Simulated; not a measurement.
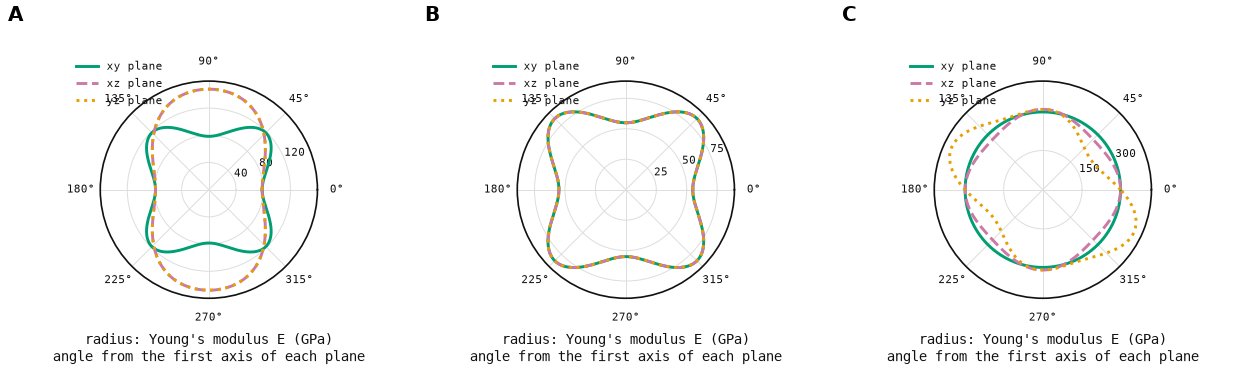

Each panel shows the Young's modulus as a function of direction in the xy, xz and yz planes for one of these solids: Al₃Cu, P4/mmm (No. 123), 14.7 Å³/atom, ions clamped; Ti₂O, P-3m1 (No. 164), 11.9 Å³/atom, ions clamped; ZnSe₂, Pa-3 (No. 205), 20.2 Å³/atom, ions relaxed.

Method: elastic stress-strain coefficients at zero temperature from small strains of the given cell, Voigt order xx yy zz yz xz xy, Cartesian axes of the cell vectors; plane waves with PAW datasets, Γ-centred k mesh. Level: PBEsol, no spin polarisation.

Q: Which panel belongs to which solid?

A: A is Al₃Cu (E along x, y, z: 78.5, 78.5, 148 GPa); B is ZnSe₂ (E along x, y, z: 54.9, 54.9, 54.9 GPa); C is Ti₂O (E along x, y, z: 298, 298, 308 GPa).

For Al₃Cu, limits of the calculation: metal sensitive to the k mesh.

For Ti₂O, limits of the calculation: metal sensitive to the k mesh; no spin polarisation, a magnetic state may lie lower.

Cost: 3 timed runs behind this (PBEsol elastic-constant; inputs of 3 to 12 atoms) needed 2.6 to 3.7 min of wall time each, on 1 to 4 threads of Arm Neoverse V2 or Intel Xeon Platinum 8259CL (Skylake/Cascade Lake). The hosts were shared, so the times are rough. The program was a development build.
